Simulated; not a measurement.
**Run report: Cr, single-point calculation**

Cr (P6₃/mmc, 2 atoms in the cell), computed with DFT, LDA, PAW with the program's default frozen-core files, scalar-relativistic, spin-polarised.

The structure derives from an entry of the Crystallography Open Database. It belongs to a series of runs on one base structure; here: free moments from the typed start, PAW files. Figures and captions count atoms from 1; the log counts them from 0 in places.

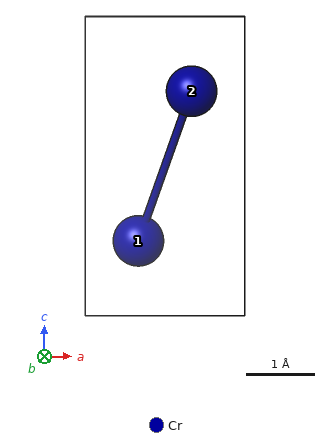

**Figure 1.** The structure (ball-and-stick view of the cell of the calculation, along the b axis; atoms are numbered from 1 in the order of the input).

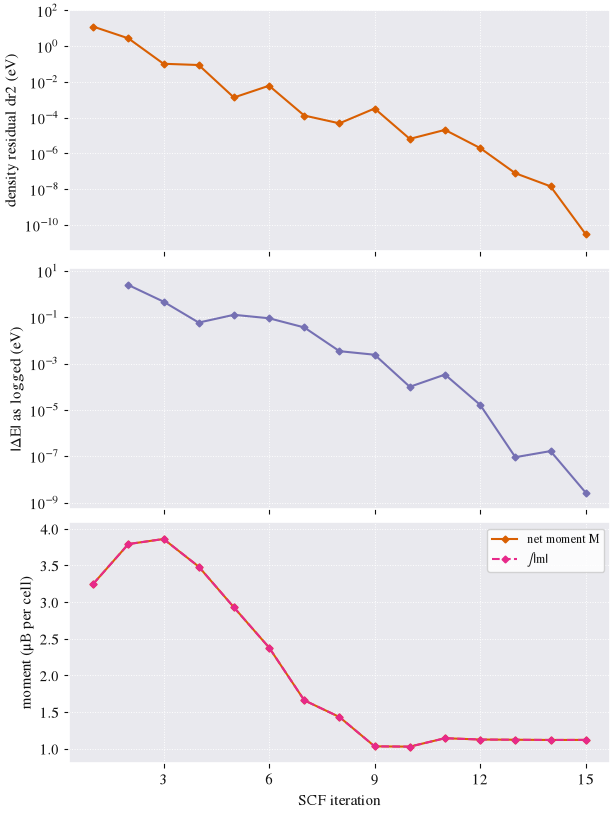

**Figure 2.** Convergence of the self-consistent field: density residual dr2, size of the energy change and magnetic moment against the SCF iteration. The residual falls unevenly and jumps up by a factor of two or more 3 times on the way down. The net moment goes from 3.2 to 1.1 μB per cell, with excursions between 1.0 and 3.9 on the way.

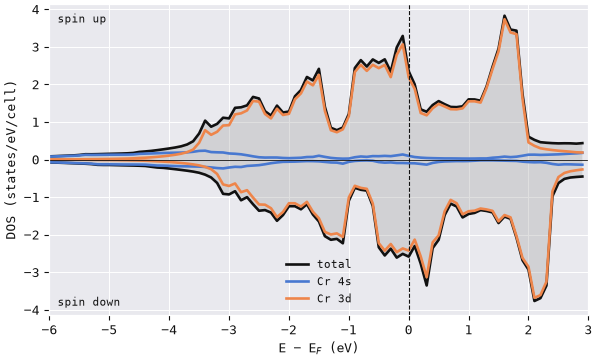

**Figure 3.** Density of states (projected on Löwdin-orthogonalised atomic shells), with energies from the Fermi level. There are states at the Fermi level: a metal at this level of theory.

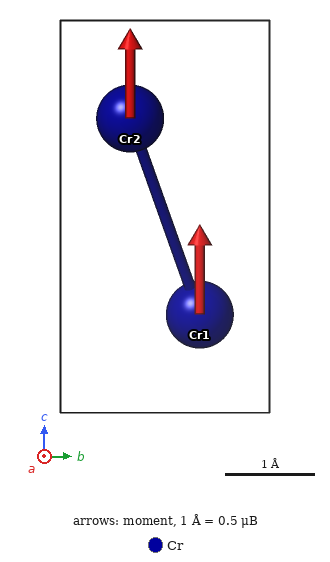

**Figure 4.** Magnetic moments of the sites as red arrows (ball-and-stick view of the cell of the calculation, along the a axis; atoms are numbered from 1 in the order of the input); small moments hardly show. The run is collinear, so the axis drawn is arbitrary. Site moments: Cr1, Cr2 (0.51 μB). They are counted near the atoms and needn't add up to the moment of the cell.

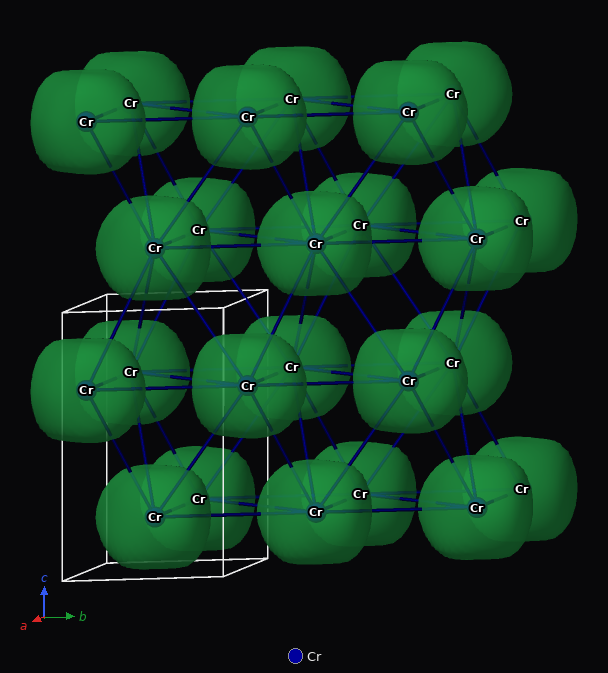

**Figure 5.** Isosurface of the magnetisation density (up minus down) at +0.03 e/Å³ (green), seen slightly off an axis. Sticks mark near contacts. The outline is the cell set on symmetry axes. The cell of the calculation (2 atoms) carries 1.1 μB net. In a PAW calculation such maps are meaningful between the atoms, not at the nuclei.

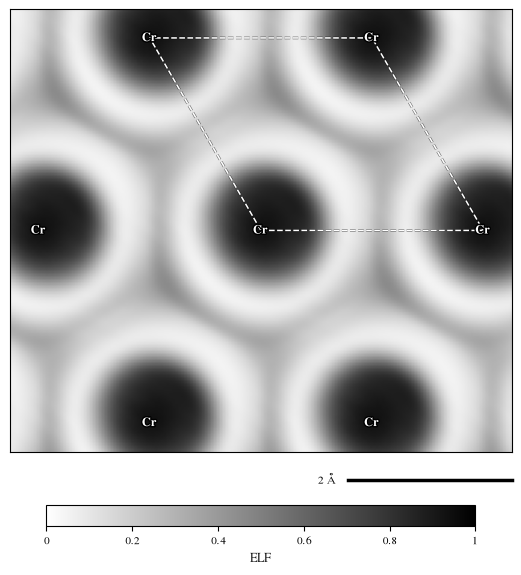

**Figure 6.** Electron localisation function on the (001) plane of the conventional cell. The section cuts through Cr sites. Cr–Cr (2.71 Å): the ELF is about 0.30 at the midpoint; no localised pair between them. The strong features right at Cr lie inside the PAW spheres (semicore, d or f shells) and say nothing about bonding.

The input that produced these results follows, with the program's output.

The input:
```yaml
crystal:
  lattice:
    - [2.714, 0.0, 0.0]
    - [-1.357, 2.3503929459, 0.0]
    - [0.0, 0.0, 4.41]
  atoms:
    - { symbol: Cr, position: [0.3333333333, 0.6666666667, 0.25], spin: 3.0 }
    - { symbol: Cr, position: [0.6666666667, 0.3333333333, 0.75], spin: 3.0 }
magnetization:
  spin_polarized: true
kpoints:
  mp_grid: { grid: [12, 12, 7] }
scf:
  occupations: { method: fermi_dirac, width: 0.03 }
  lower_state_search: "off"
hamiltonian:
  xc: lda
  pseudopotentials: { kind: paw }
output:
  forces: true
  stress: true
  eigenvalues: true
  populations: true
  dos: { projected: true, de: 0.1, e_range: [-8, 5] }
  write_density: true
  write_potential: true
  elf: true
  volumetric_format: npy
```

Run as:
```bash
dft run input.yaml --threads 1 --pin off --max-ram 3072MiB --backend cpu --events-out ev --progress --plain --runs-dir out
```

The program's output:
```
Engine: dft, aarch64-unknown-linux-gnu
Pseudopotentials: kind: paw
Pseudopotential: Cr, paw, valence charge 14, recommended cutoff 420 eV (normal), Cr.paw
Functional definition: SPW92
  exchange = slater_x
  correlation = pw_c
Crystal: 2 atoms, lattice volume = 28.131 Å³
Basis set: ecut = 420 eV, 549 PW (Γ)
Bands: 21, of which v1, the nominal top of the filled ones, is band 14 counted from 1 (13 counted from 0)
Symmetry: 24 space group operations
Space group: P63/mmc (ITA 194), of the structure as read, at distance tolerance 3.0e-5 Å
Magnetic group: BNS 194.263 (UNI 1493), of the structure as read, at distance tolerance 3.0e-5 Å
k-points: 76 of 1008
Non-local potential: Cr, projectors of the file, l = 0: 3, l = 1: 2, l = 2: 3, l = 3: 1
PAW form: soft (Blöchl's): semilocal exchange-correlation on the pseudo side does not see the compensation charge
PAW frozen core: Cr, regenerated for the run's functional, and the local potential with it (the file was generated under x = pbe(κ = 0.804, μ = 0.2195149727645171), c = pbe(β = 0.06672455060314922))
PAW one-centre angular grid: Cr, 590 points (default); XC on 64 Gauss nodes
Initial density: superposition of atomic densities (chi_scale 0.1, normalization cell)
Starting moments: Σ|m| = 6 μB on 2 of 2 sites
Initial wavefunctions: pseudopotential atomic-orbital guess
Functional: x = slater, c = lda
SCF iter   1: F=—  HF=-6646.942841 eV  |F-HF|=—  |Δ(HF+E_count)|=         —  Δρ=2.07e-1 (↑2.07e-1 ↓5.63e-2)  dr2=1.25e1  dr2_m=2.70e0  M=3.248 μB ∫|m|=3.248 μB  β_m=0.30  ethr=3.10e-3  ⟨swp⟩=3.3  Hψ=11259  notcnv=0
preconditioner: auto → none  [metal: Δε(μ)=0.003 eV  Ē_g=5.889 eV  σ=0.030 eV  W_gap=0.03  n_scr=8 (ndim 8)  ℏωp=24.3 eV  f_vac=0.000  D(μ)=2.83/eV (n_scr^D=34)  sad-step TF]
SCF iter   2: F=—  HF=-6644.473496 eV  |F-HF|=—  |Δ(HF+E_count)|=    2.47e0  Δρ=1.17e-1 (↑1.17e-1 ↓4.52e-2)  dr2=2.75e0  dr2_m=1.38e0  M=3.792 μB ∫|m|=3.792 μB  β_m=0.30  ethr=3.10e-3  ⟨swp⟩=2.0  Hψ=7150  notcnv=0  defer=147
Mixer restart at iter 2: flushing history
spin-set hold released at iteration 2 (the charge has settled, or the pull on large starting moments outlasts its swing): the magnetisation degrees of freedom join the quasi-Newton model from the next iteration; the mixer history was flushed
SCF iter   3: F=—  HF=-6644.001039 eV  |F-HF|=—  |Δ(HF+E_count)|=   4.72e-1  Δρ=4.62e-2 (↑4.46e-2 ↓4.62e-2)  dr2=1.04e-1  dr2_m=4.78e-1  M=3.861 μB ∫|m|=3.861 μB  β_m=0.37  ethr=3.10e-3  ⟨swp⟩=2.9  Hψ=6274  notcnv=0  defer=138
SCF iter   4: F=—  HF=-6644.060139 eV  |F-HF|=—  |Δ(HF+E_count)|=   5.91e-2  Δρ=4.47e-2 (↑4.47e-2 ↓3.41e-2)  dr2=8.85e-2  dr2_m=3.87e-1  M=3.484 μB ∫|m|=3.484 μB  β_m=0.36  ethr=3.73e-4  ⟨swp⟩=2.9  Hψ=6894  notcnv=0  defer=112
SCF iter   5: F=—  HF=-6644.188196 eV  |F-HF|=—  |Δ(HF+E_count)|=   1.28e-1  Δρ=2.72e-2 (↑2.49e-2 ↓2.72e-2)  dr2=1.35e-3  dr2_m=1.75e-1  M=2.929 μB ∫|m|=2.929 μB  β_m=0.20  ethr=3.16e-4  ⟨swp⟩=2.1  Hψ=4883  notcnv=0  defer=112
SCF iter   6: F=—  HF=-6644.278943 eV  |F-HF|=—  |Δ(HF+E_count)|=   9.07e-2  Δρ=1.53e-2 (↑1.20e-2 ↓1.53e-2)  dr2=6.15e-3  dr2_m=4.72e-2  M=2.380 μB ∫|m|=2.381 μB  β_m=0.57  ethr=4.81e-6  ⟨swp⟩=2.4  Hψ=6607  notcnv=0  defer=113
SCF iter   7: F=—  HF=-6644.315434 eV  |F-HF|=—  |Δ(HF+E_count)|=   3.65e-2  Δρ=3.56e-3 (↑3.56e-3 ↓3.39e-3)  dr2=1.32e-4  dr2_m=3.05e-3  M=1.661 μB ∫|m|=1.661 μB  β_m=0.78  ethr=4.81e-6  ⟨swp⟩=2.4  Hψ=6475  notcnv=0  defer=113
SCF iter   8: F=—  HF=-6644.318889 eV  |F-HF|=—  |Δ(HF+E_count)|=   3.45e-3  Δρ=2.47e-3 (↑2.47e-3 ↓2.26e-3)  dr2=4.84e-5  dr2_m=1.43e-3  M=1.433 μB ∫|m|=1.433 μB  β_m=0.89  ethr=4.70e-7  ⟨swp⟩=2.5  Hψ=5983  notcnv=0  defer=110
SCF iter   9: F=—  HF=-6644.321314 eV  |F-HF|=—  |Δ(HF+E_count)|=   2.42e-3  Δρ=1.67e-3 (↑1.27e-3 ↓1.67e-3)  dr2=3.27e-4  dr2_m=4.22e-4  M=1.033 μB ∫|m|=1.033 μB  β_m=0.79  ethr=1.73e-7  ⟨swp⟩=2.9  Hψ=6413  notcnv=0  defer=110
SCF iter  10: F=—  HF=-6644.321214 eV  |F-HF|=—  |Δ(HF+E_count)|=   1.00e-4  Δρ=1.18e-3 (↑1.18e-3 ↓1.10e-3)  dr2=6.53e-6  dr2_m=3.34e-4  M=1.029 μB ∫|m|=1.029 μB  β_m=0.88  ethr=1.73e-7  ⟨swp⟩=2.3  Hψ=5299  notcnv=0  defer=109
SCF iter  11: F=—  HF=-6644.321551 eV  |F-HF|=—  |Δ(HF+E_count)|=   3.37e-4  Δρ=4.35e-4 (↑4.35e-4 ↓2.23e-4)  dr2=2.08e-5  dr2_m=2.47e-5  M=1.144 μB ∫|m|=1.144 μB  β_m=0.84  ethr=2.33e-8  ⟨swp⟩=2.8  Hψ=5820  notcnv=0  defer=109
SCF iter  12: F=—  HF=-6644.321568 eV  |F-HF|=—  |Δ(HF+E_count)|=   1.66e-5  Δρ=1.02e-4 (↑3.04e-5 ↓1.02e-4)  dr2=2.00e-6  dr2_m=7.75e-7  M=1.126 μB ∫|m|=1.126 μB  β_m=0.69  ethr=2.33e-8  ⟨swp⟩=2.1  Hψ=5276  notcnv=0  defer=109
SCF iter  13: F=—  HF=-6644.321568 eV  |F-HF|=—  |Δ(HF+E_count)|=   9.16e-8  Δρ=3.37e-5 (↑1.76e-5 ↓3.37e-5)  dr2=7.82e-8  dr2_m=1.60e-7  M=1.123 μB ∫|m|=1.123 μB  β_m=0.84  ethr=3.57e-10  ⟨swp⟩=7.4  Hψ=17723  notcnv=0
iter 14 did not close the SCF: its close was put off for a magnetic moment that had not settled (scf_convergence_deferred on its scf_iter line)
SCF iter  14: F=-6644.321568 eV  HF=-6644.321568 eV  |F-HF|=1.12e-8  |Δ(HF+E_count)|=   1.68e-7  Δρ=8.23e-6 (↑8.23e-6 ↓5.24e-6)  dr2=1.45e-8  dr2_m=7.66e-9  M=1.120 μB ∫|m|=1.120 μB  β_m=0.91  ethr=2.79e-10  ⟨swp⟩=6.6  Hψ=14155  notcnv=0
SCF iter  15: F=-6644.321568 eV  HF=-6644.321568 eV  |F-HF|=1.18e-11  |Δ(HF+E_count)|=   2.70e-9  Δρ=8.07e-7 (↑5.96e-7 ↓8.07e-7)  dr2=3.03e-11  dr2_m=1.19e-10  M=1.121 μB ∫|m|=1.121 μB  ethr=5.17e-11  ⟨swp⟩=3.9  Hψ=13843  notcnv=0
SCF 1 converged in 15 iterations: F = -6644.321568 eV  dr2 = 3.03e-11
  greatest PAW one-centre occupation: 1.000 electrons in one spin orbital (limit 2), on the Cr atom at site 1 (counted from 0), in its partial waves of l = 0
SCF converged after 15 iterations
Magnetization: 1.1207 μB (14.5603 up, 13.4397 down)
Absolute magnetization: 1.1207 μB (∫|ρ↑−ρ↓|, with the PAW one-centre terms)
Spin contamination: 0.0013 ħ² per cell (⟨S²⟩ above its minimum at these occupations)
Per-site moments (μB) at R_I (Å): [(0.5100067548926868, 1.1158327308725133), (0.5100067548926869, 1.1158327308725133)]
Free energy (F): -6644.321568 eV
Harris-Foulkes:  -6644.321568 eV  (|F-HF|=1.18e-11)
Internal energy: -6644.308825 eV  (E = F + TS)
E sigma→0 (E₀):  -6644.315196 eV
Entropy (-TS):   -0.012743 eV (-6.372 meV/atom)
Fermi energy:    14.863889 eV
--- Per-component energies (eV) ---
  E_band       = -396.513434
  E_kinetic    = 678.848656
  E_local      = -2705.020628  (includes V_loc(G=0)·N_el)
  E_nonlocal   = 165.832324
  E_hartree    = 1146.619814
  E_xc         = -274.119389
  E_vxc        = -351.499123  (∫ρ·V_xc dr)
  E_paw        = -2280.378614  (= ΣΔE_a)
  E_vpaw       = -477.914727  (= ΣTr[D̂ρ^β])
  E_aug_tail   = 0.000727  (compensation charges beyond the density's cutoff)
  E_ewald      = -3376.821965
  E_core_change = 0.730249  (= ΣΔE_core)
  E_smearing   = -0.012743  (= −TS)
  E_closure    = 0.000000  (closes the sum)
  Σ components = -6644.321568   (vs F -6644.321568, Δ=0.00e0)
--- Forces (eV/Å), atoms counted from 1 ---
  atom   1  Cr    -0.00000000    -0.00000000     0.00000000
  atom   2  Cr    -0.00000000     0.00000000     0.00000000
  max |Σ_I F_I| component: 2.78e-17 eV/Å
--- Stress (GPa, compression-positive) ---
      -40.512902       0.000000       0.000000
        0.000000     -40.512902       0.000000
        0.000000       0.000000     -33.963704
  P = ⅓ Tr σ = -38.3298 GPa (-383.298 kbar)
--- Band table (eV; the first three rows and the last of 152) ---
  k-point 0 ↑: bands = ["-56.2228", "-56.1306", "-28.0632", "-27.6848", "-27.6848", "-27.6164", "-27.6164", "-27.5604", "7.8340", "11.3980", "14.3512", "14.3512", "14.3673", "14.7237", "14.7237", "15.1793", "15.1793", "15.3970", "16.4343", "16.4343", "22.2741"]
  k-point 1 ↑: bands = ["-56.2183", "-56.1352", "-28.0389", "-27.6814", "-27.6814", "-27.6198", "-27.6198", "-27.5859", "8.0141", "11.3242", "14.3000", "14.3000", "14.3004", "14.6602", "14.6602", "14.9444", "15.3156", "15.3156", "16.4240", "16.4240", "23.0938"]
  k-point 2 ↑: bands = ["-56.2055", "-56.1481", "-27.9705", "-27.6719", "-27.6719", "-27.6570", "-27.6293", "-27.6293", "8.5355", "10.9870", "14.1257", "14.2017", "14.2375", "14.2375", "14.5103", "14.5103", "15.6153", "15.6153", "16.3626", "16.3626", "25.0301"]
  k-point 75 ↓: bands = ["-55.6066", "-55.6066", "-27.5017", "-27.5017", "-27.4281", "-27.3940", "-27.1857", "-27.1857", "13.1515", "13.2261", "13.2261", "13.2617", "14.1101", "14.1101", "15.4779", "15.7487", "16.9598", "16.9598", "21.5843", "21.5843", "22.6273"]
--- Löwdin populations: 2 sites ---
  site symbol       q [e]    m [muB]
     0     Cr     13.9125     0.5539
     1     Cr     13.9125     0.5539
  spilling = 0.006253 (of n_electrons = 28.000000)
```

File populations.tsv:
```
# site	symbol	l	j	q_up	q_dn
# orbitals = lowdin
# n_electrons = 28.000000
# spilling = 0.006253
0	Cr	0_3S	-	0.994096	0.994013
0	Cr	0_4S	-	0.387969	0.376169
0	Cr	1_3P	-	2.997271	2.996219
0	Cr	2_3D	-	2.853858	2.312860
1	Cr	0_3S	-	0.994096	0.994013
1	Cr	0_4S	-	0.387969	0.376169
1	Cr	1_3P	-	2.997271	2.996219
1	Cr	2_3D	-	2.853858	2.312860
```

Results in brief:

```tsv
quantity	value
outcome	converged
space group (tolerance 0.01 Å)	P6₃/mmc (194)
electrons treated	28
free energy	−6644.3216 eV
Fermi energy	14.864 eV
net moment of the cell	1.12 μB
integrated absolute moment	1.12 μB
pressure	−38.33 GPa
electronic character	metal
largest force (length of the vector)	under 0.001 eV/Å
hardware	1 thread of Arm Neoverse V2, 24 GiB of memory available, shared host
wall time	7.3 s
peak memory	0.32 GiB
```

The cell is under a tension of 38 GPa at this level, so it is not at its volume of zero pressure.
